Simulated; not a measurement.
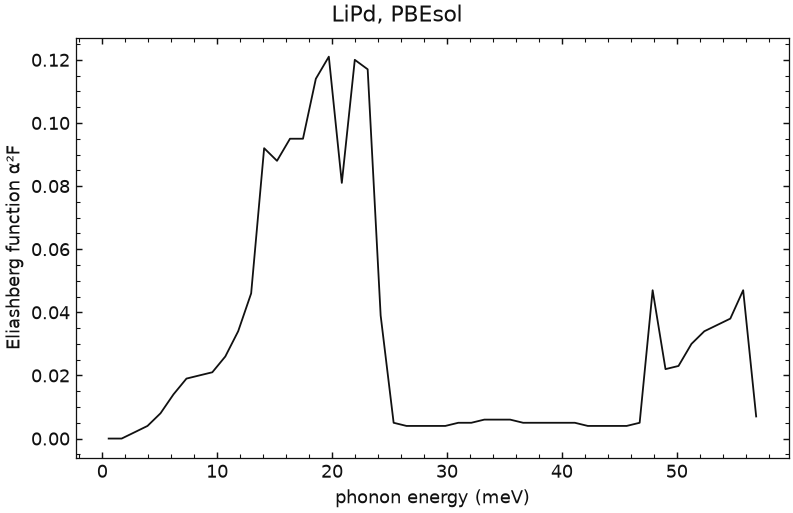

The figure shows the Eliashberg function α²F against phonon energy for LiPd, space group P-6m2 (No. 187).

Cell as given: a = 2.741 Å, b = 2.741 Å, c = 4.149 Å, α = 90.00°, β = 90.00°, γ = 120.00°; 2 atoms.

How it was computed, with an electronic-structure code: plane-wave density functional theory, PAW datasets, Methfessel-Paxton smearing 0.2 eV: Eliashberg function alpha2F from a displaced supercell, averaged over each step of the axis. Level: PBEsol, no spin polarisation.

- PAW set: soft_2
- wave cutoff: 420 eV
- k mesh: 14×14×8
- supercell: (2, 2, 2)
- fine mesh: 28×28×16

Q: Where are the peaks of the Eliashberg function, and where does it end?

A: One of the two strongest peaks, nearly equal, lies near 19.7 meV, with others near 22.0, 47.9 and 55.8 meV; the spectrum ends near 57.5 meV.

Limits of the calculation: not converged in the fine mesh; small supercell, couplings not converged in it.

Time and hardware: the PBEsol phonon run behind this took 94 s (wall time) on 8 threads of Arm Neoverse V2, with a peak memory of 2.7 GiB. The host was shared, so the time is rough. The program was a development build.
